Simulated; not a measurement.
**AlGaP₂: a line through an energy map**

How does the energy of AlGaP2 (P-4m2, No. 115; 4 atoms in the cell) vary with volume per atom at fixed shape, at shift of P3 along [0 0 1] = 0.083 Å?

Method: DFT PBEsol, scalar-relativistic, plane waves, PAW.

18 further runs of the same task are left out: 18 set aside as unsound or not needed.

## Step 1: Starting point

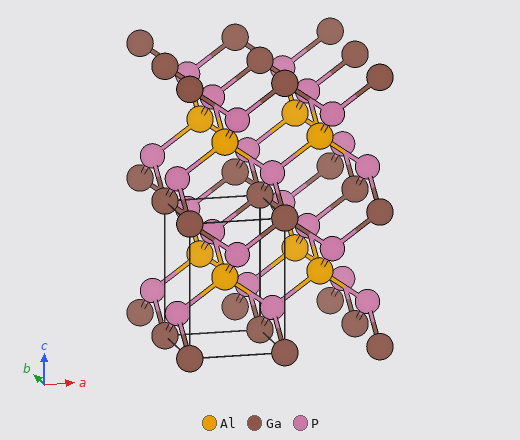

Start, viewed slightly off an axis; aluminium amber, gallium brown, phosphorus pink. 2×2×2 cells are drawn. Atoms on the faces are drawn again on the opposite ones.

Coordinates:

```cif
data_structure
_symmetry_space_group_name_H-M 'P 1'
_symmetry_Int_Tables_number 1
_cell_length_a 3.8592
_cell_length_b 3.8592
_cell_length_c 5.4524
_cell_angle_alpha 90.000
_cell_angle_beta 90.000
_cell_angle_gamma 90.000
_cell_volume 81.20
loop_
_atom_site_label
_atom_site_type_symbol
_atom_site_fract_x
_atom_site_fract_y
_atom_site_fract_z
_atom_site_occupancy
Al1 Al 0.50000 0.50000 0.50000 1
Ga1 Ga 0.00000 0.00000 0.00000 1
P1 P 0.00000 0.50000 0.24972 1
P2 P 0.50000 0.00000 0.75028 1
```

It goes back to an entry of the Materials Project, which need not be the stable form.

This cell was relaxed beforehand with the same method: volume 20.30 Å³/atom, gap on the mesh 1.48 eV.

## Step 2: What is varied

Atoms count from 1 in the order of the input.

The energy is mapped over a free internal coordinate and the cell.

- shift of P3 along [0 0 1], its symmetry partners moved as symmetry demands (measured in the relaxed cell): 7 values from −0.250 to 0.250 Å
- volume per atom at fixed shape: 7 values from 17.46 to 23.14 Å³

Nothing else is relaxed (all other coordinates fixed). Energies count from the relaxed crystal. Points are written as (first, second).

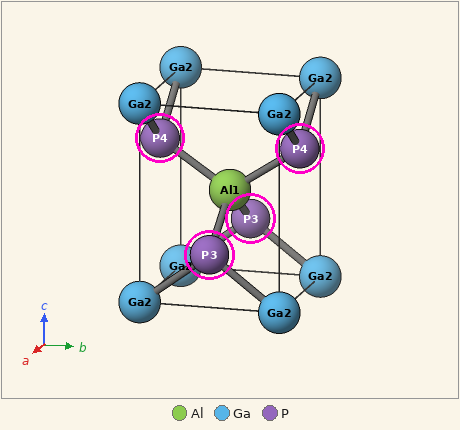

The geometry at (0.083 Å, 17.46 Å³). Rings mark the moved atoms.

## Step 3: Point (0.083 Å, 17.46 Å³)

The input, input.yaml:

```yaml
crystal:
  lattice:
    - [3.6699691044, 0.0, 0.0]
    - [0.0, 3.6699691044, 0.0]
    - [0.0, 0.0, 5.1850689984]
  atoms:
    - { symbol: Al, position: [0.5, 0.5, 0.5] }
    - { symbol: Ga, position: [0.0, 0.0, 0.0] }
    - { symbol: P, position: [0.0, 0.5, 0.2649943796] }
    - { symbol: P, position: [0.5, 0.0, 0.7350056204] }
basis:
  ecutwfc: 420
kpoints:
  mp_grid: { grid: [8, 8, 6] }
hamiltonian:
  xc: pbesol
  pseudopotentials: { kind: paw, paw: { folder: soft_1 } }
scf:
  occupations: { method: gaussian, width: 0.05 }
output:
  forces: true
  stress: true
  eigenvalues: true
```

On the command line:

```bash
> dft run input.yaml --threads 1 --pin off --max-ram 2048MiB --backend cpu --events-out ev --progress --plain --runs-dir out
```

The log of the run, shortened:

```text
Warning: <dir> the record states the generating functional pbe (its physics header spells it `PBE`), which answers neither for hamiltonian.xc's functional nor for the pbesol family's — results may be inconsistent (PPs are generated against a specific XC)
[...]
Warning: RAYON_NUM_THREADS=1 ignored (pool sized by the plan → 1); use --threads N
[...]
Pseudopotentials: kind: paw
Pseudopotential: Al, paw, valence charge 3, recommended cutoff 420 eV (normal), <dir>
Pseudopotential: Ga, paw, valence charge 13, recommended cutoff 420 eV (normal), <dir>
Pseudopotential: P, paw, valence charge 5, recommended cutoff 420 eV (normal), <dir>
Functional definition: PBEsol
[...]
Crystal: 4 atoms, lattice volume = 69.836 Å³
Basis set: ecut = 420 eV, 1393 PW (Γ), exchange–correlation on 50×50×72 points (8 copies of the dense FFT grid, shifted against one another)
Bands: 17, of which v1, the nominal top of the filled ones, is band 13 counted from 1 (12 counted from 0)
Symmetry: 8 space group operations
Space group: P-4m2 (ITA 115), of the structure as read, at distance tolerance 4.1e-5 Å
k-points: 60 of 384 (time reversal used)
[...]
SCF iter   1: F=—  HF=-5749.760018 eV  |F-HF|=—  |Δ(HF+E_count)|=         —  Δρ=5.39e-2  dr2=1.96e0  ethr=3.10e-3  ⟨swp⟩=7.5  Hψ=6686  notcnv=0
[...]
SCF iter   8: F=-5749.095887 eV  HF=-5749.095887 eV  |F-HF|=8.05e-9  |Δ(HF+E_count)|=   1.08e-8  Δρ=6.99e-6  dr2=1.73e-8  ethr=3.85e-10  ⟨swp⟩=7.6  Hψ=5551  notcnv=0
[...]
SCF converged after 8 iterations
Free energy (F): -5749.095887 eV
[...]
E sigma→0 (E₀):  -5749.095887 eV
Fermi energy:    8.261469 eV
[...]
--- Forces (eV/Å), atoms counted from 1 ---
  atom   1  Al    -0.00000000     0.00000000     0.00000000
  atom   2  Ga     0.00000000    -0.00000000    -0.00000000
  atom   3  P      0.00000000     0.00000000    -1.60087000
  atom   4  P      0.00000000    -0.00000000     1.60087000
[...]
--- Stress (GPa, compression-positive) ---
       18.908113       0.000000       0.000000
        0.000000      18.908113       0.000000
        0.000000       0.000000      17.073908
  P = ⅓ Tr σ = 18.2967 GPa (182.967 kbar)
--- Band table (eV; the first three rows and the last of 60) ---
  k-point 0: bands = ["-6.8762", "-6.7533", "-6.7533", "-6.6957", "-6.6527", "-5.3220", "-2.0094", "1.0226", "4.8805", "4.8805", "7.3593", "7.7599", "7.7599", "9.3106", "9.5089", "11.6116", "11.9833"]
[...]
```

Wall time 9 s (1 thread of Arm Neoverse V1, shared host); peak memory 0.36 GiB.

That is 171 meV/atom from the zero.

## Step 4: Grid point (0.083 Å, 18.41 Å³)

input.yaml, as its differences from that of step 3:

```diff
@@ -2,5 +2,5 @@
   lattice:
-    - [3.6699691044, 0.0, 0.0]
-    - [0.0, 3.6699691044, 0.0]
-    - [0.0, 0.0, 5.1850689984]
+    - [3.735158988, 0.0, 0.0]
+    - [0.0, 3.735158988, 0.0]
+    - [0.0, 0.0, 5.2771716932]
   atoms:
```

On the command line:

```bash
> dft run input.yaml --threads 1 --pin off --max-ram 2048MiB --backend cpu --events-out ev --progress --plain --runs-dir out
```

The log of the run, shortened:

```text
Warning: <dir> the record states the generating functional pbe (its physics header spells it `PBE`), which answers neither for hamiltonian.xc's functional nor for the pbesol family's — results may be inconsistent (PPs are generated against a specific XC)
[...]
Warning: RAYON_NUM_THREADS=1 ignored (pool sized by the plan → 1); use --threads N
[...]
[... 5 set-up lines as earlier in the session ...]
[...]
Crystal: 4 atoms, lattice volume = 73.624 Å³
Basis set: ecut = 420 eV, 1449 PW (Γ), exchange–correlation on 50×50×72 points (8 copies of the dense FFT grid, shifted against one another)
Bands: 17, of which v1, the nominal top of the filled ones, is band 13 counted from 1 (12 counted from 0)
[... 1 set-up line as earlier in the session ...]
[...]
SCF iter   1: F=—  HF=-5750.033855 eV  |F-HF|=—  |Δ(HF+E_count)|=         —  Δρ=5.11e-2  dr2=1.84e0  ethr=3.10e-3  ⟨swp⟩=7.4  Hψ=6562  notcnv=0
[...]
SCF iter   8: F=-5749.436621 eV  HF=-5749.436621 eV  |F-HF|=1.14e-8  |Δ(HF+E_count)|=   1.19e-7  Δρ=7.31e-6  dr2=2.11e-8  ethr=3.85e-10  ⟨swp⟩=7.7  Hψ=5590  notcnv=0
[...]
SCF converged after 8 iterations
Free energy (F): -5749.436621 eV
[...]
E sigma→0 (E₀):  -5749.436621 eV
Fermi energy:    7.639027 eV
[...]
--- Forces (eV/Å), atoms counted from 1 ---
  atom   1  Al    -0.00000000     0.00000000     0.00000000
  atom   2  Ga    -0.00000000     0.00000000     0.00000000
  atom   3  P      0.00000000     0.00000000    -1.44400287
  atom   4  P      0.00000000     0.00000000     1.44400287
[...]
--- Stress (GPa, compression-positive) ---
       11.341901       0.000000      -0.000000
        0.000000      11.341901       0.000000
       -0.000000       0.000000       9.819994
  P = ⅓ Tr σ = 10.8346 GPa (108.346 kbar)
--- Band table (eV; the first three rows and the last of 60) ---
  k-point 0: bands = ["-7.4194", "-7.3144", "-7.3144", "-7.2624", "-7.2297", "-5.5851", "-2.5130", "0.6013", "4.3789", "4.3789", "6.7571", "7.0976", "7.0976", "8.7163", "8.8829", "10.5319", "11.3065"]
[...]
```

Wall time 9.2 s (1 thread of Arm Neoverse V1, shared host); peak memory 0.36 GiB.

On the map this point reads 86 meV/atom.

## Step 5: Point (0.083 Å, 19.35 Å³)

input.yaml, as its differences from that of step 4:

```diff
@@ -2,5 +2,5 @@
   lattice:
-    - [3.735158988, 0.0, 0.0]
-    - [0.0, 3.735158988, 0.0]
-    - [0.0, 0.0, 5.2771716932]
+    - [3.7982148907, 0.0, 0.0]
+    - [0.0, 3.7982148907, 0.0]
+    - [0.0, 0.0, 5.3662594204]
   atoms:
```

On the command line:

```bash
> dft run input.yaml --threads 1 --pin off --max-ram 2048MiB --backend cpu --events-out ev --progress --plain --runs-dir out
```

The log of the run, shortened:

```text
Warning: <dir> the record states the generating functional pbe (its physics header spells it `PBE`), which answers neither for hamiltonian.xc's functional nor for the pbesol family's — results may be inconsistent (PPs are generated against a specific XC)
[...]
Warning: RAYON_NUM_THREADS=1 ignored (pool sized by the plan → 1); use --threads N
[...]
[... 5 set-up lines as earlier in the session ...]
[...]
Crystal: 4 atoms, lattice volume = 77.416 Å³
Basis set: ecut = 420 eV, 1489 PW (Γ), exchange–correlation on 54×54×72 points (8 copies of the dense FFT grid, shifted against one another)
Bands: 17, of which v1, the nominal top of the filled ones, is band 13 counted from 1 (12 counted from 0)
[... 1 set-up line as earlier in the session ...]
[...]
SCF iter   1: F=—  HF=-5750.161767 eV  |F-HF|=—  |Δ(HF+E_count)|=         —  Δρ=4.87e-2  dr2=1.73e0  ethr=3.10e-3  ⟨swp⟩=7.3  Hψ=6536  notcnv=0
[...]
SCF iter   8: F=-5749.621113 eV  HF=-5749.621113 eV  |F-HF|=1.30e-8  |Δ(HF+E_count)|=   1.97e-7  Δρ=7.21e-6  dr2=2.38e-8  ethr=3.85e-10  ⟨swp⟩=7.5  Hψ=5202  notcnv=0
[...]
SCF converged after 8 iterations
Free energy (F): -5749.621113 eV
[...]
E sigma→0 (E₀):  -5749.621113 eV
Fermi energy:    7.072408 eV
[...]
--- Forces (eV/Å), atoms counted from 1 ---
  atom   1  Al    -0.00000000     0.00000000     0.00000000
  atom   2  Ga    -0.00000000     0.00000000     0.00000000
  atom   3  P      0.00000000     0.00000000    -1.30119756
  atom   4  P      0.00000000     0.00000000     1.30119756
[...]
--- Stress (GPa, compression-positive) ---
        5.416226       0.000000      -0.000000
        0.000000       5.416226       0.000000
       -0.000000       0.000000       4.151107
  P = ⅓ Tr σ = 4.9945 GPa (49.945 kbar)
--- Band table (eV; the first three rows and the last of 60) ---
  k-point 0: bands = ["-7.9261", "-7.8359", "-7.8359", "-7.7890", "-7.7646", "-5.8238", "-2.9698", "0.2200", "3.9265", "3.9265", "6.2076", "6.5001", "6.5001", "8.1826", "8.2875", "9.5625", "10.6887"]
[...]
```

Wall time 9.3 s (1 thread of Arm Neoverse V1, shared host); peak memory 0.37 GiB.

Energy on the map's scale: 40 meV/atom.

## Step 6: The run at (0.083 Å, 20.30 Å³)

input.yaml, as its differences from that of step 5:

```diff
@@ -2,5 +2,5 @@
   lattice:
-    - [3.7982148907, 0.0, 0.0]
-    - [0.0, 3.7982148907, 0.0]
-    - [0.0, 0.0, 5.3662594204]
+    - [3.8591861182, 0.0, 0.0]
+    - [0.0, 3.8591861182, 0.0]
+    - [0.0, 0.0, 5.4524018408]
   atoms:
```

On the command line:

```bash
> dft run input.yaml --threads 1 --pin off --max-ram 2048MiB --backend cpu --events-out ev --progress --plain --runs-dir out
```

The log of the run, shortened:

```text
[...]
SCF converged after 8 iterations
Free energy (F): -5749.683016 eV
[...]
E sigma→0 (E₀):  -5749.683016 eV
Fermi energy:    6.555000 eV
[...]
--- Forces (eV/Å), atoms counted from 1 ---
  atom   1  Al    -0.00000000     0.00000000     0.00000000
  atom   2  Ga    -0.00000000     0.00000000     0.00000000
  atom   3  P      0.00000000     0.00000000    -1.17138031
  atom   4  P      0.00000000     0.00000000     1.17138031
[...]
--- Stress (GPa, compression-positive) ---
        0.779052       0.000000      -0.000000
        0.000000       0.779052       0.000000
       -0.000000       0.000000      -0.273106
  P = ⅓ Tr σ = 0.4283 GPa (4.283 kbar)
--- Band table (eV; the first three rows and the last of 60) ---
  k-point 0: bands = ["-8.3984", "-8.3205", "-8.3205", "-8.2784", "-8.2606", "-6.0415", "-3.3854", "-0.1265", "3.5173", "3.5173", "5.7056", "5.9595", "5.9595", "7.7008", "7.7029", "8.7093", "10.1233"]
[...]
```

Wall time 10 s (1 thread of Arm Neoverse V1, shared host); peak memory 0.38 GiB.

On the map this point reads 25 meV/atom.

## Step 7: Variant: occupations.method tetrahedron, lower_state_search light, width left out

input.yaml, as its differences from that of step 6:

```diff
@@ -18,6 +18,7 @@
 scf:
-  occupations: { method: gaussian, width: 0.05 }
+  occupations: { method: tetrahedron }
+  lower_state_search: light
 output:
   forces: true
+  eigenvalues: true
   stress: true
-  eigenvalues: true
```

On the command line:

```bash
> dft run input.yaml --threads 1 --pin off --max-ram 2048MiB --backend cpu --events-out ev --progress --plain --runs-dir out
```

The log of the run, shortened:

```text
Warning: output.forces, output.stress, relax.cell or npt_langevin: where a Kohn–Sham band that disperses or a degenerate level is filled in part under the method tetrahedron, the forces or the stress that this run publishes need not agree with its energy (scf.occupations.method in the [...]
Warning: <dir> the record states the generating functional pbe (its physics header spells it `PBE`), which answers neither for hamiltonian.xc's functional nor for the pbesol family's — results may be inconsistent (PPs are generated against a specific XC)
[...]
Warning: RAYON_NUM_THREADS=1 ignored (pool sized by the plan → 1); use --threads N
[...]
[... 5 set-up lines as earlier in the session ...]
[...]
Crystal: 4 atoms, lattice volume = 81.204 Å³
Basis set: ecut = 420 eV, 1611 PW (Γ), exchange–correlation on 54×54×80 points (8 copies of the dense FFT grid, shifted against one another)
[...]
SCF iter   8: F=-5749.683016 eV  HF=-5749.683016 eV  |F-HF|=8.69e-9  |Δ(HF+E_count)|=   2.60e-7  Δρ=6.77e-6  dr2=2.72e-8  ethr=3.85e-10  ⟨swp⟩=5.1  Hψ=3705  notcnv=0
[...]
SCF converged after 8 iterations
Stability not checked: this state was not tested for a lower state beside it, because cold or Methfessel-Paxton smearing, or corrected tetrahedra, fill the levels in a way that the test cannot read (fill_not_monotonic; see scf.lower_state_search)
Free energy (F): -5749.683016 eV
[...]
E sigma→0 (E₀):  -5749.683016 eV
Fermi energy:    5.959540 eV
[...]
--- Forces (eV/Å), atoms counted from 1 ---
  atom   1  Al    -0.00000000     0.00000000     0.00000000
  atom   2  Ga    -0.00000000     0.00000000     0.00000000
  atom   3  P      0.00000000     0.00000000    -1.17137913
  atom   4  P      0.00000000     0.00000000     1.17137913
[...]
--- Stress (GPa, compression-positive) ---
        0.779047       0.000000      -0.000000
        0.000000       0.779047       0.000000
       -0.000000       0.000000      -0.273111
  P = ⅓ Tr σ = 0.4283 GPa (4.283 kbar)
--- Band table (eV; the first three rows and the last of 60) ---
  k-point 0: bands = ["-8.3984", "-8.3205", "-8.3205", "-8.2784", "-8.2606", "-6.0415", "-3.3854", "-0.1265", "3.5173", "3.5173", "5.7056", "5.9595", "5.9595", "7.7008", "7.7029", "8.7093", "10.1233"]
[...]
```

Run time: 9.8 s. Hardware: 1 thread of Arm Neoverse V1, shared host; peak memory 0.37 GiB.

| run | ending | energy change | pressure (GPa) | gap (eV) | force (eV/Å) | cycles | time |
| --- | --- | --- | --- | --- | --- | --- | --- |
| step 6 | converged | 0 | 0.4 | 1.19 | 1.17 | 8 | 10 s |
| variant | converged | 0.0 meV/atom (σ→0) | 0.4 | 1.19 | 1.17 | 8 | 9.8 s |

The changed input (smearing and search for lower states) leaves the energy the same to the digits printed.

(Part 1 of 2 ends here.)
